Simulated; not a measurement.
# What a change does: single-point calculation on C

System: C (Fd-3m, 2 atoms in the cell).
Method of run 1: Kohn-Sham DFT of a periodic cell, r2SCAN0 form with a typed share of exact exchange, built-in PAW, no spin polarisation.

The structure derives from an entry of the Crystallography Open Database. Text and figures count atoms from 1; the logs count them from 0 in places.

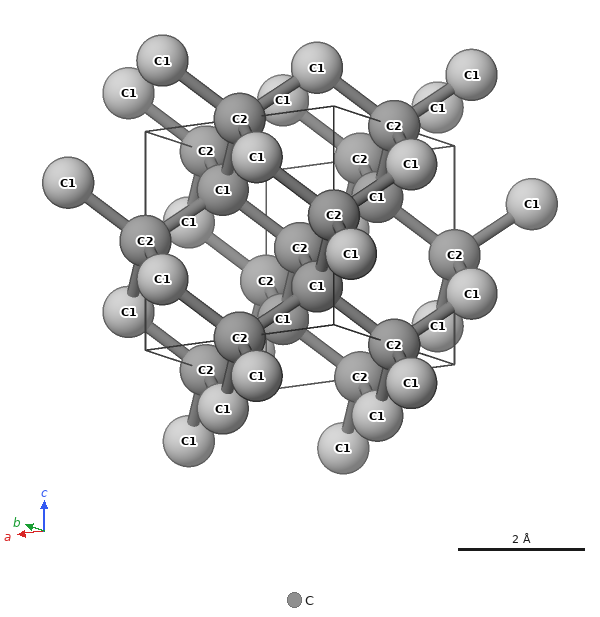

The structure (ball-and-stick view of the cell 4 times as large as that of the calculation, set on its symmetry axes, seen at an oblique angle; neighbours outside the cell are drawn fainter; atoms are numbered from 1 in the order of the input). An atom can appear more than once, as a periodic image.

## Input file, run 1
```yaml
crystal:
  lattice:
    - [0.0, 1.78337, 1.78337]
    - [1.78337, 0.0, 1.78337]
    - [1.78337, 1.78337, 0.0]
  atoms:
    - { symbol: C, position: [0.75, 0.75, 0.75] }
    - { symbol: C, position: [0.5, 0.5, 0.5] }
hamiltonian:
  xc: { exchange: r2scan, correlation: r2scan, exx: { coeff: 0.1 } }
  pseudopotentials: { kind: paw }
kpoints:
  mp_grid: { grid: [7, 7, 7] }
scf:
  occupations: { method: fermi_dirac, width: 0.05 }
output:
  forces: true
  stress: true
  eigenvalues: true
```

Command:
```bash
dft run input.yaml --threads 2 --pin off --max-ram 5632MiB --backend cpu --events-out ev --progress --plain --runs-dir out
```

Hardware: 2 threads of Arm Neoverse V1, 24 GiB of memory available, shared host.

## Output, shortened to warnings, some set-up lines, iterations and results (run 1)
```
Warning: output.stress: scf.convergence.dr2_threshold = 1e-7 eV (the SCF's general default) is looser than the 2e-10 eV advised for a printed stress (1e-10 eV for each atom of the cell: 2). What an SCF threshold leaves in a stress goes as its square root, and in the free energy as the threshold itself, and one threshold admits the most on a small cell: of the crystals measured, under no hybrid …
Warning: output.stress: scf.exx.energy_threshold = 1e-6 eV is looser than the 2e-8 eV advised for a stress under a hybrid functional (1e-8 eV for each atom of the cell: 2). Every SCF of the exchange loop can meet its threshold on dr2 while the loop round them stops early: no threshold on dr2 bounds what that leaves in the stress. Set scf.exx.energy_threshold to 2e-8 eV or tighter. The threshold …
Basis set: ecut = 500 eV, 283 PW (Γ), exchange–correlation on 80×80×80 points (64 copies of the dense FFT grid, shifted against one another)
Symmetry: 48 space group operations
k-points: 20 of 343
Initial density: superposition of atomic densities (neutral atoms: chi_scale 0, normalization atom), corrected by the library's trained network
[...]
SCF iter   1: F=—  HF=-503.052481 eV  |F-HF|=—  |Δ(HF+E_count)|=         —  Δρ=8.94e-3  dr2=2.42e-3  dr2_τ=3.82e-1  ethr=1.77e-3  ⟨swp⟩=4.9  Hψ=692  notcnv=0
SCF iter   2: F=-503.108427 eV  HF=-503.108387 eV  |F-HF|=4.05e-5  |Δ(HF+E_count)|=   5.59e-2  Δρ=5.51e-3  dr2=9.56e-4  dr2_τ=6.03e-5  ethr=3.03e-5  ⟨swp⟩=3.1  Hψ=417  …
SCF 1 stopped early in 2 iterations: F = -503.108427 eV  dr2 = 9.56e-4
SCF iter   1: F=—  HF=-503.035153 eV  |F-HF|=—  |Δ(HF+E_count)|=         —  Δρ=7.64e-3  dr2=2.21e-3  dr2_τ=6.04e-5  ethr=1.19e-4  ⟨swp⟩=3.9  Hψ=506  notcnv=0
SCF iter   2: F=—  HF=-503.034850 eV  |F-HF|=—  |Δ(HF+E_count)|=   3.03e-4  Δρ=3.63e-3  dr2=6.30e-4  dr2_τ=3.50e-5  ethr=2.51e-5  ⟨swp⟩=2.0  Hψ=240  notcnv=0
SCF iter   3: F=—  HF=-503.034798 eV  |F-HF|=—  |Δ(HF+E_count)|=   5.19e-5  Δρ=1.44e-4  dr2=3.84e-6  dr2_τ=1.26e-7  ethr=9.55e-9  ⟨swp⟩=3.0  Hψ=677  notcnv=0
SCF iter   4: F=—  HF=-503.034895 eV  |F-HF|=—  |Δ(HF+E_count)|=   9.67e-5  Δρ=7.28e-5  dr2=1.73e-7  dr2_τ=1.54e-8  ethr=9.47e-9  ⟨swp⟩=3.7  Hψ=374  notcnv=0
SCF iter   5: F=-503.034895 eV  HF=-503.034895 eV  |F-HF|=3.19e-9  |Δ(HF+E_count)|=   1.65e-8  Δρ=1.01e-5  dr2=6.60e-9  dr2_τ=1.97e-10  ethr=2.10e-9  ⟨swp⟩=2.1  Hψ=307  …
SCF 2 converged in 5 iterations: F = -503.034895 eV  dr2 = 6.60e-9
SCF iter   1: F=—  HF=-503.034895 eV  |F-HF|=—  |Δ(HF+E_count)|=         —  Δρ=1.21e-5  dr2=4.41e-9  dr2_τ=9.02e-10  ethr=4.70e-9  ⟨swp⟩=4.0  Hψ=458  notcnv=0
SCF iter   2: F=-503.034895 eV  HF=-503.034895 eV  |F-HF|=8.50e-10  |Δ(HF+E_count)|=   2.04e-9  Δρ=5.85e-6  dr2=7.08e-10  dr2_τ=8.49e-11  ethr=5.50e-11  ⟨swp⟩=2.8  Hψ=279  …
SCF 3 converged in 2 iterations: F = -503.034895 eV  dr2 = 7.08e-10
  Residual-converged pass: ⟨swp⟩=2.8  Hψ=263  notcnv=0  max |occ|·‖R‖ = 2.4e-6 eV (tolerance 2.4e-6 eV)  dr2=7.13e-10  dr2_τ=8.57e-11  dr2_onsite=1.59e-10  max |Δocc| = 0.0e0
hybrid outer 2: dexx = +3.649e-10 eV, tail = 1.90e-9 eV, Δε = 1.37e-4 eV (about 2.55e-5 eV left of the loop's levels)
hybrid SCF converged: 2 outer / 7 inner (+2 warm-up), last move |dexx| = 3.65e-10 eV, tail = 1.90e-9 eV
Stability not checked: this state was not tested for a lower state beside it, because the functional holds exact exchange (a hybrid, or Hartree-Fock), whose exchange loop this test does not read (fock_operator; see scf.lower_state_search)
Free energy (F): -503.034895 eV
Frozen-core exchange: fock
Harris-Foulkes:  -503.034895 eV  (|F-HF|=8.50e-10)
Internal energy: -503.034895 eV  (E = F + TS)
E sigma→0 (E₀):  -503.034895 eV
Fermi energy:    15.489142 eV
--- Per-component energies (eV) ---
  E_band       = 24.941430
  E_kinetic    = 184.026218
  E_local      = -120.688530  (includes V_loc(G=0)·N_el)
  E_nonlocal   = 52.223692
  E_hartree    = 26.584171
  E_xc         = -87.247522
  E_vxc        = -119.740239  (∫ρ·V_xc dr)
  E_exx        = -8.650689  (= α·E_x^exact, valence–valence)
  E_paw        = -201.263254  (= ΣΔE_a)
  E_vpaw       = -12.686371  (= ΣTr[D̂ρ^β])
  E_aug_tail   = 0.000008  (compensation charges beyond the density's cutoff)
  E_vtau       = 5.939752  (kinetic-family band-sum trace: ∫τ·v_τ [+ j·A + Jᵃ·Aᵃ] dr)
  E_ewald      = -347.961363
  E_core_change = -0.057626  (= ΣΔE_core)
  E_smearing   = -0.000000  (= −TS)
  E_closure    = 0.000000  (closes the sum)
  Σ components = -503.034895   (vs F -503.034895, Δ=0.00e0)
--- Forces (eV/Å), atoms counted from 1 ---
  atom   1  C     -0.00000000     0.00000000    -0.00000000
  atom   2  C      0.00000000     0.00000000    -0.00000000
  max |Σ_I F_I| component: 8.79e-17 eV/Å
--- Stress (GPa, compression-positive) ---
       -5.635173       0.000000      -0.000000
       -0.000000      -5.635173       0.000000
        0.000000      -0.000000      -5.635173
  P = ⅓ Tr σ = -5.6352 GPa (-56.352 kbar)
```

Run 2 used a changed input.

## The two runs side by side

```csv
quantity,run 1,run 2
outcome,converged,converged
free energy per atom (eV),−251.5174,−251.4362
gap on the mesh (eV),5.20,7.00
pressure (GPa),−5.64,−13.46
largest force (eV/Å),0.000,0.000
SCF iterations,9,9
irreducible k-points,20,20
plane waves at Γ,283,283
wall time (shared host),4.7 s,4.9 s
```

Which change of the input explains these differences?

The change (lines with − go, lines with + come):
```diff
-  xc: { exchange: r2scan, correlation: r2scan, exx: { coeff: 0.1 } }
+  xc: { exchange: r2scan, correlation: r2scan, exx: { coeff: 0.35 } }
```

The total energies belong to different methods, so their difference says nothing on which is more stable or more accurate. The gap on the mesh goes from 5.20 to 7.00 eV. The pressure goes from −5.64 to −13.46 GPa. The number of SCF iterations is the same.

## Output, shortened to warnings, some set-up lines, iterations and results (run 2)
```
Warning: output.stress: scf.convergence.dr2_threshold = 1e-7 eV (the SCF's general default) is looser than the 2e-10 eV advised for a printed stress (1e-10 eV for each atom of the cell: 2). What an SCF threshold leaves in a stress goes as its square root, and in the free energy as the threshold itself, and one threshold admits the most on a small cell: of the crystals measured, under no hybrid …
Warning: output.stress: scf.exx.energy_threshold = 1e-6 eV is looser than the 2e-8 eV advised for a stress under a hybrid functional (1e-8 eV for each atom of the cell: 2). Every SCF of the exchange loop can meet its threshold on dr2 while the loop round them stops early: no threshold on dr2 bounds what that leaves in the stress. Set scf.exx.energy_threshold to 2e-8 eV or tighter. The threshold …
Basis set: ecut = 500 eV, 283 PW (Γ), exchange–correlation on 80×80×80 points (64 copies of the dense FFT grid, shifted against one another)
Symmetry: 48 space group operations
k-points: 20 of 343
Initial density: superposition of atomic densities (neutral atoms: chi_scale 0, normalization atom), corrected by the library's trained network
[...]
SCF iter   1: F=—  HF=-503.052931 eV  |F-HF|=—  |Δ(HF+E_count)|=         —  Δρ=8.94e-3  dr2=2.44e-3  dr2_τ=3.81e-1  ethr=1.77e-3  ⟨swp⟩=4.9  Hψ=692  notcnv=0
SCF iter   2: F=-503.108860 eV  HF=-503.108824 eV  |F-HF|=3.65e-5  |Δ(HF+E_count)|=   5.59e-2  Δρ=5.51e-3  dr2=9.58e-4  dr2_τ=6.01e-5  ethr=3.05e-5  ⟨swp⟩=3.1  Hψ=417  …
SCF 1 stopped early in 2 iterations: F = -503.108860 eV  dr2 = 9.58e-4
SCF iter   1: F=—  HF=-502.872478 eV  |F-HF|=—  |Δ(HF+E_count)|=         —  Δρ=1.30e-2  dr2=7.56e-3  dr2_τ=4.51e-4  ethr=1.20e-4  ⟨swp⟩=4.3  Hψ=573  notcnv=0
SCF iter   2: F=—  HF=-502.869800 eV  |F-HF|=—  |Δ(HF+E_count)|=   2.68e-3  Δρ=5.74e-3  dr2=1.48e-3  dr2_τ=9.01e-5  ethr=8.59e-5  ⟨swp⟩=2.0  Hψ=315  notcnv=0
SCF iter   3: F=—  HF=-502.872447 eV  |F-HF|=—  |Δ(HF+E_count)|=   2.65e-3  Δρ=1.12e-3  dr2=5.76e-5  dr2_τ=3.14e-6  ethr=4.97e-7  ⟨swp⟩=2.0  Hψ=576  notcnv=0
SCF iter   4: F=—  HF=-502.872432 eV  |F-HF|=—  |Δ(HF+E_count)|=   1.45e-5  Δρ=1.51e-4  dr2=8.84e-6  dr2_τ=2.65e-8  ethr=4.97e-7  ⟨swp⟩=2.0  Hψ=243  notcnv=0
SCF iter   5: F=-502.872488 eV  HF=-502.872488 eV  |F-HF|=5.62e-7  |Δ(HF+E_count)|=   5.61e-5  Δρ=1.38e-4  dr2=1.30e-6  dr2_τ=1.13e-7  ethr=7.79e-9  ⟨swp⟩=4.0  Hψ=487  …
SCF 2 stopped early in 5 iterations: F = -502.872488 eV  dr2 = 1.30e-6
SCF iter   1: F=—  HF=-502.872482 eV  |F-HF|=—  |Δ(HF+E_count)|=         —  Δρ=5.31e-5  dr2=1.16e-7  dr2_τ=6.07e-8  ethr=6.86e-7  ⟨swp⟩=3.1  Hψ=388  notcnv=0
SCF iter   2: F=-502.872482 eV  HF=-502.872482 eV  |F-HF|=3.71e-9  |Δ(HF+E_count)|=   1.11e-7  Δρ=1.84e-5  dr2=6.58e-9  dr2_τ=2.11e-9  ethr=1.24e-9  ⟨swp⟩=3.0  Hψ=320  …
SCF 3 converged in 2 iterations: F = -502.872482 eV  dr2 = 6.58e-9
  Residual-converged pass: ⟨swp⟩=3.0  Hψ=293  notcnv=0  max |occ|·‖R‖ = 2.4e-6 eV (tolerance 2.4e-6 eV)  dr2=6.62e-9  dr2_τ=2.11e-9  dr2_onsite=7.66e-10  max |Δocc| = 0.0e0
hybrid outer 2: dexx = +1.793e-7 eV, tail = 2.43e-8 eV, Δε = 2.96e-3 eV (about 1.68e-4 eV left of the loop's levels)
hybrid SCF converged: 2 outer / 7 inner (+2 warm-up), last move |dexx| = 1.79e-7 eV, tail = 2.43e-8 eV
Stability not checked: this state was not tested for a lower state beside it, because the functional holds exact exchange (a hybrid, or Hartree-Fock), whose exchange loop this test does not read (fock_operator; see scf.lower_state_search)
Free energy (F): -502.872482 eV
Frozen-core exchange: fock
Harris-Foulkes:  -502.872482 eV  (|F-HF|=3.71e-9)
Internal energy: -502.872482 eV  (E = F + TS)
E sigma→0 (E₀):  -502.872482 eV
Fermi energy:    15.432118 eV
--- Per-component energies (eV) ---
  E_band       = 11.555821
  E_kinetic    = 183.723606
  E_local      = -119.546506  (includes V_loc(G=0)·N_el)
  E_nonlocal   = 51.519046
  E_hartree    = 26.337075
  E_xc         = -65.722969
  E_vxc        = -87.978937  (∫ρ·V_xc dr)
  E_exx        = -30.298281  (= α·E_x^exact, valence–valence)
  E_paw        = -200.845801  (= ΣΔE_a)
  E_vpaw       = -11.575856  (= ΣTr[D̂ρ^β])
  E_aug_tail   = 0.000008  (compensation charges beyond the density's cutoff)
  E_vtau       = 3.336636  (kinetic-family band-sum trace: ∫τ·v_τ [+ j·A + Jᵃ·Aᵃ] dr)
  E_ewald      = -347.961363
  E_core_change = -0.077297  (= ΣΔE_core)
  E_smearing   = -0.000000  (= −TS)
  E_closure    = -0.000001  (closes the sum)
  Σ components = -502.872482   (vs F -502.872482, Δ=5.68e-14)
--- Forces (eV/Å), atoms counted from 1 ---
  atom   1  C     -0.00000000     0.00000000     0.00000000
  atom   2  C     -0.00000000     0.00000000     0.00000000
  max |Σ_I F_I| component: 9.25e-17 eV/Å
--- Stress (GPa, compression-positive) ---
      -13.463941       0.000000      -0.000000
       -0.000000     -13.463941      -0.000000
       -0.000000       0.000000     -13.463941
  P = ⅓ Tr σ = -13.4639 GPa (-134.639 kbar)
```

For both runs: Warnings: the exchange loop's threshold is looser than advised for the stress; the SCF threshold is looser than advised for the printed stress. For run 1: The cell is under a tension of 5.6 GPa at this level, so it is not at its volume of zero pressure. For run 2: The cell is under a tension of 13.5 GPa at this level, so it is not at its volume of zero pressure.
